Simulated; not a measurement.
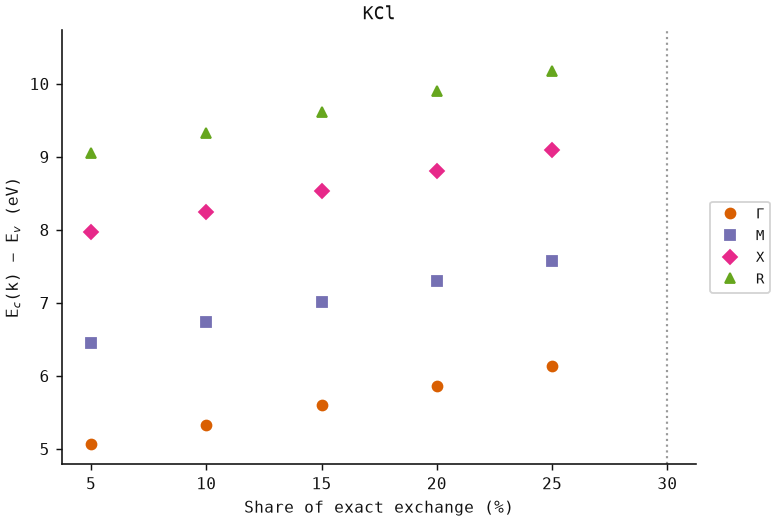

Lowest conduction level at each named k point, counted from the valence-band top at M. One run is left out (dotted line).

System: CsCl-type KCl, space group Pm-3m (No. 221), 2 atoms in the cell; cubic a = 3.839 Å. The share of short-range exact exchange is varied in a hybrid of HSE form (ω = 0.2 Å⁻¹). Computed with an electronic-structure code: built-in PAW, no spin polarisation, no spin-orbit coupling, 4×4×4 k mesh, 420 eV cutoff, Fermi-Dirac smearing of 0.05 eV.

```csv
exact exchange,Γ (eV),M (eV),X (eV),R (eV)
5 %,5.06,6.45,7.97,9.05
10 %,5.33,6.73,8.25,9.33
15 %,5.59,7.01,8.53,9.61
20 %,5.87,7.29,8.81,9.89
25 %,6.14,7.57,9.10,10.18
```

Estimate the values at 30 %.

Fits through the other points give 6.41 eV at Γ, 7.85 eV at M, 9.38 eV at X and 10.46 eV at R (straight lines). The run itself gives 6.41, 7.86, 9.38 and 10.46 eV, within 0.01 eV of the estimates.

Which of these conduction levels is lowest, and does that change?

The lowest is the one at Γ, over the whole range, so among these points the gap stays indirect.

The k mesh is thin for exact exchange. The PAW data sets were made with another functional. The usual form of KCl is rocksalt.

Timing: 6 timed runs behind this (inputs of 2 atoms) took 4.5 to 5 s of wall time each (median 4.8 s), on 2 threads of Intel Xeon 6975P-C (Granite Rapids). Launch command: `dft run input.yaml --threads 2 --pin off --max-ram 5632MiB --backend cpu --events-out ev --progress --plain --runs-dir out`. The hosts were shared, so the times are rough. The program was a development build.
